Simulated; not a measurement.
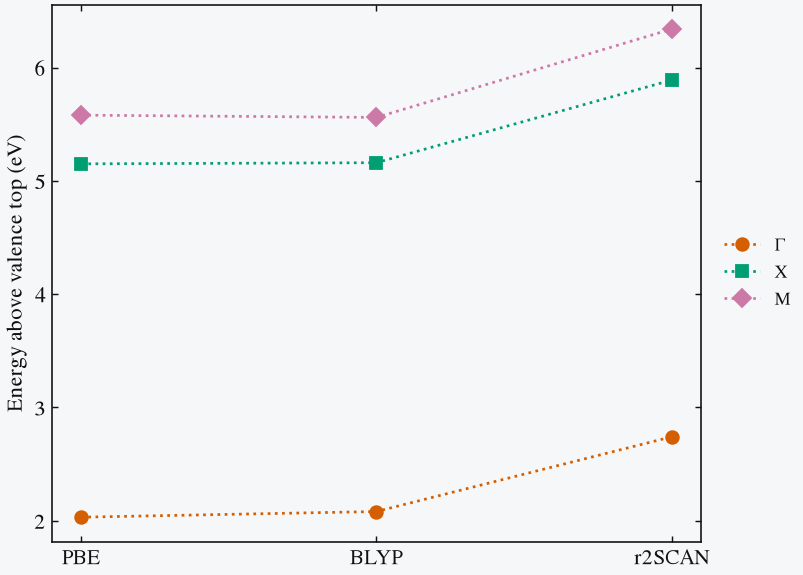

Lowest conduction level at each named k point, counted from the valence-band top at Γ, by several methods on one cell of rutile-type SnO$_{2}$, space group P4_2/mnm (No. 136), 6 atoms in the cell, volume scaled by a factor 0.94; a = 4.641 Å, c = 3.121 Å (tetragonal axes). All runs are without spin-orbit coupling and carry no moments. The cell is at 28 GPa in PBE.

**Does r2SCAN shift these levels rigidly from PBE?**

The shifts are +0.71 eV at Γ, +0.74 eV at X and +0.76 eV at M, and at points that aren't plotted +0.87 eV (Z), +0.88 eV (R) and +0.84 eV (A): over the named points that both runs hold, a spread of 0.17 eV on a mean of 0.80 eV, so one shift describes them only roughly.

**How do the methods rank at Γ?**

From low to high: PBE 2.03, BLYP 2.08, r2SCAN 2.74 eV.

**Do the methods agree on which of these conduction levels is lowest?**

Yes: all put it at Γ.

| method | program | Γ (eV) | X (eV) | M (eV) |
| --- | --- | --- | --- | --- |
| PBE | unnamed code | 2.03 | 5.15 | 5.58 |
| BLYP | unnamed code | 2.08 | 5.16 | 5.56 |
| r2SCAN | unnamed code | 2.74 | 5.89 | 6.34 |

Settings. PBE: built-in PAW, 6×6×8 k mesh, 420 eV cutoff, Fermi-Dirac smearing of 0.05 eV. BLYP: BLYP with D3(BJ) dispersion, built-in PAW, 6×6×8 k mesh, 420 eV cutoff, Fermi-Dirac smearing of 0.05 eV. r2SCAN: r2SCAN with D4 dispersion, built-in PAW, 6×6×8 k mesh, 500 eV cutoff, Fermi-Dirac smearing of 0.05 eV.

These are three of the 8 methods that were run on this cell. LDA, GGA and most meta-GGA functionals understate gaps. BLYP and r2SCAN: the PAW data sets were made with another functional.

Wall times with 6 atoms in the input: BLYP+D3(BJ) single point, 3.1 s on 2 threads of Arm Neoverse V1; PBE single point, 3.1 s on 2 threads of Intel Xeon Platinum 8259CL (Skylake/Cascade Lake); r2SCAN+D4 single point, 8 s on 2 threads of Arm Neoverse V1. Launch command: `dft run input.yaml --threads 2 --pin off --max-ram 5120MiB --backend cpu --events-out ev --progress --plain --runs-dir out`. The times give a sense of scale, and aren't a controlled comparison. The hosts were shared with other jobs. The program was a development build.
